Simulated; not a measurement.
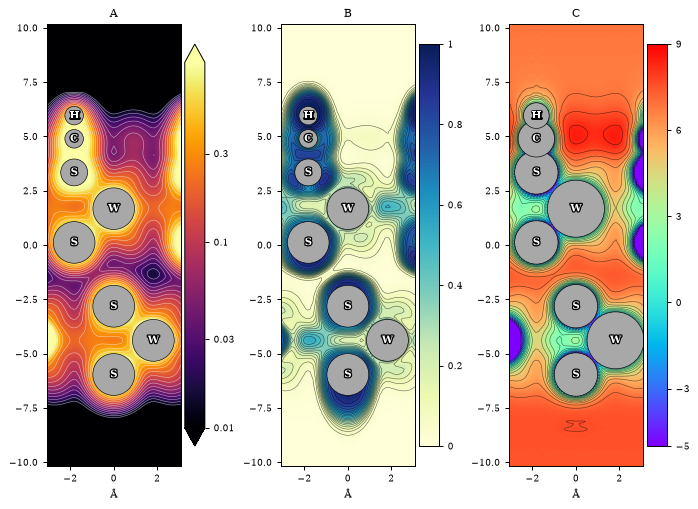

HW$_{2}$CS$_{4}$ (slab): 3 fields on the (110) plane of the calculation cell, a cut from vacuum to vacuum, with unlabelled colour scales. Grey discs cover the atomic cores.

The program warned that a starting moment wasn't kept; spin-polarised.

The calculation used DFT PBE+D3(BJ), scalar-relativistic, plane waves, PAW.

> Which field does each panel show? The fields are: electron localisation function, electrostatic potential energy of an electron and valence pseudo-density.

Panel A: valence pseudo-density. Panel B: electron localisation function. Panel C: electrostatic potential energy of an electron (low next to the atoms, rising into the space between them).

The PBE+D3(BJ) relaxation behind this (8 atoms in its input) needed 3.7 min of wall time on 2 threads of Intel Xeon Platinum 8488C (Sapphire Rapids), with a peak memory of 0.65 GiB. The host was shared, and the program was a development build.
